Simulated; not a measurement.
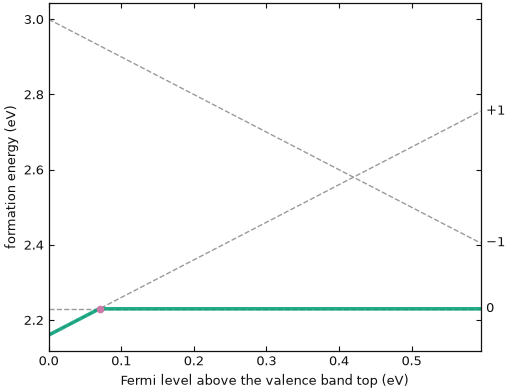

Plotted: formation energy of each charge state against the Fermi level for substitution (removed Te, added Ti) in Te₂Mo. The thick line follows the lowest charge state; the axis spans the host's computed gap.

Cell as given: a = 3.497 Å, b = 3.497 Å, c = 13.702 Å, α = 90.00°, β = 90.00°, γ = 120.00°; 6 atoms.

Calculation: charge states of a point defect in a periodic supercell, each relaxed, energies over the elements' standard states with the Fermi level at the host's valence band top, point-charge and potential alignment terms added, no band filling term, levels over that top; plane waves with PAW datasets; energies extrapolated to zero smearing. Level: PBE with D3(BJ), allowed.

host atoms in supercell 24; wave cutoff 420 eV; k mesh 3×3×2; occupations Gaussian; smearing width 0.01 eV; k shift (0, 0, 0.5) (mesh steps); start displacement 0.05 Å; defect kind substitution; removed element Te; added element Ti; defect place (0.3333, 0.6667, 0.1174) (fraction of the host cell vector); host gap 0.595 eV; static dielectric xx yy zz (22.47, 22.47, 13.21).

### Where do the charge transition levels lie?

The stable charge changes at 0.07 eV (+1/0) above the valence band top.

### Which charge is stable in p-type, intrinsic and n-type conditions?

The lowest state is +1 at the valence band top, 0 at mid-gap and 0 at the conduction band bottom, 0.59 eV higher.

Caveats: a crossing between the sampled k points may be missed; charged cell in a neutralising background; coarse k mesh; fractional moment from partly filled bands; narrow smearing for a metal; odd k mesh can miss points on the zone edge; potential alignment in doubt; random start near the defect, other minima possible; small supercell; starting moments lost.

The computed values:

```json
{"charge": "+1", "formation energy with the Fermi level at the valence band top (eV)": "2.16"}
{"charge": "0", "formation energy with the Fermi level at the valence band top (eV)": "2.23"}
{"charge": "-1", "formation energy with the Fermi level at the valence band top (eV)": "3.00"}
```

Wall-clock times with 24 atoms in the input: PBE+D3(BJ) single point, 3.8 s on 4 threads of Intel Xeon 6975P-C (Granite Rapids); PBE+D3(BJ) relaxation (3 runs), 8.2 to 10 min each on 4 threads of virtual AMD Turin (Zen 5). Launch command: `dft run input.yaml --threads 4 --pin off --max-ram 10240MiB --backend cpu --events-out ev --progress --plain --runs-dir out`. This isn't a like-for-like benchmark. The machines were shared, so the times are rough. The program was a development build.
